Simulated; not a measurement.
Structure data:

```cif
data_structure
_symmetry_space_group_name_H-M 'P 63/m m c'
_symmetry_Int_Tables_number 194
_cell_length_a 3.1800
_cell_length_b 3.1800
_cell_length_c 12.5000
_cell_angle_alpha 90.000
_cell_angle_beta 90.000
_cell_angle_gamma 120.000
_cell_volume 109.47
loop_
_atom_site_label
_atom_site_type_symbol
_atom_site_symmetry_multiplicity
_atom_site_Wyckoff_symbol
_atom_site_fract_x
_atom_site_fract_y
_atom_site_fract_z
_atom_site_occupancy
W1 W 2 c 0.33333 0.66667 0.25000 1
S1 S 4 f 0.33333 0.66667 0.62000 1
```

### Characterise the structure given above.

The stoichiometry is WS$_{2}$. Space group P6_3/mmc (No. 194), lattice primitive hexagonal. Among the common structure types it is 2H molybdenite (MoS₂) type. One cell contains 2 W, 4 S, 6 atoms in all. Around each W lie six S in a trigonal prismatic arrangement at 2.45 Å. S bonds to three W in a trigonal pyramidal arrangement at 2.45 Å. Not all metal-metal contacts are counted. The bonds build WS2 layers parallel to (001).

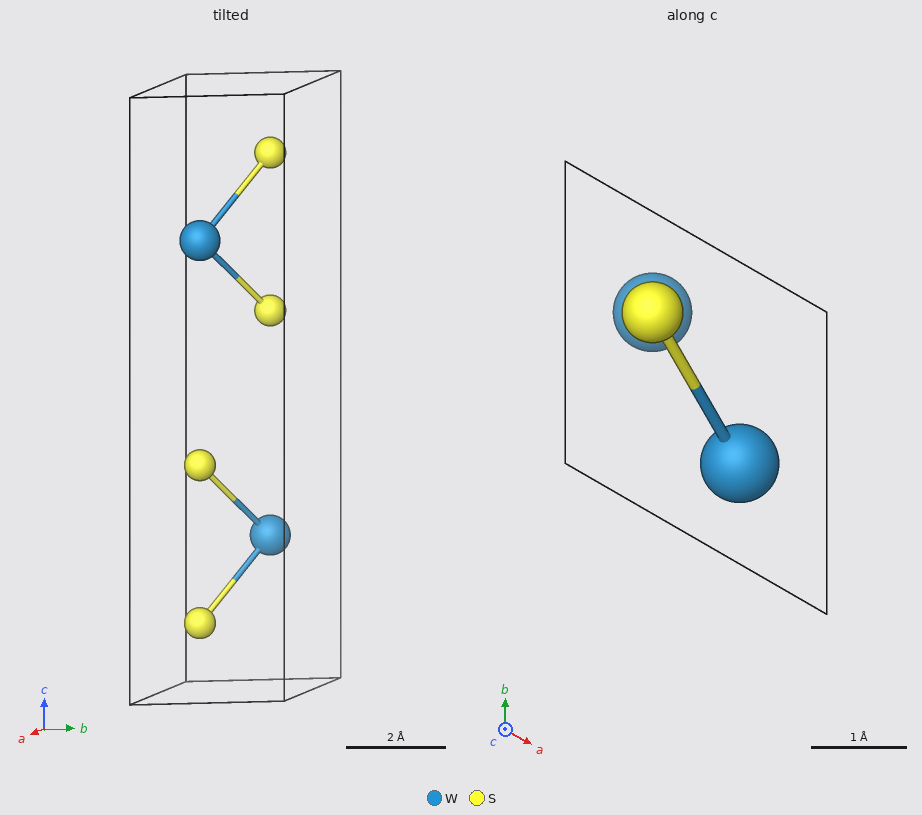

Drawn in the ball-and-stick manner and seen slightly off an axis and along the c axis. One conventional unit cell is outlined, and atoms on its boundary appear in each equivalent place.

Its origin is a structure as deposited in the Crystallography Open Database. Earlier steps of the study, as a rule a relaxation of our own, may have changed the cell and positions, so they can lie some per cent off the listed ones. It was the input of a calculation with the program.

At this level of theory the run's own cell isn't at rest (force components up to 1.1 eV/Å), so its distances can differ from those at equilibrium, the more so the softer the solid.

Run time: a run of the PBE single point behind this (6 atoms in its input) took 6.4 s of wall time on one thread of Intel Xeon at 2.5 GHz (Skylake/Cascade Lake), with a peak memory of 0.38 GiB. Launch command: `dft run input.yaml --threads 1 --pin off --max-ram 2560MiB --backend cpu --events-out ev --progress --plain --runs-dir out`. The host was shared, and the program was a development build.
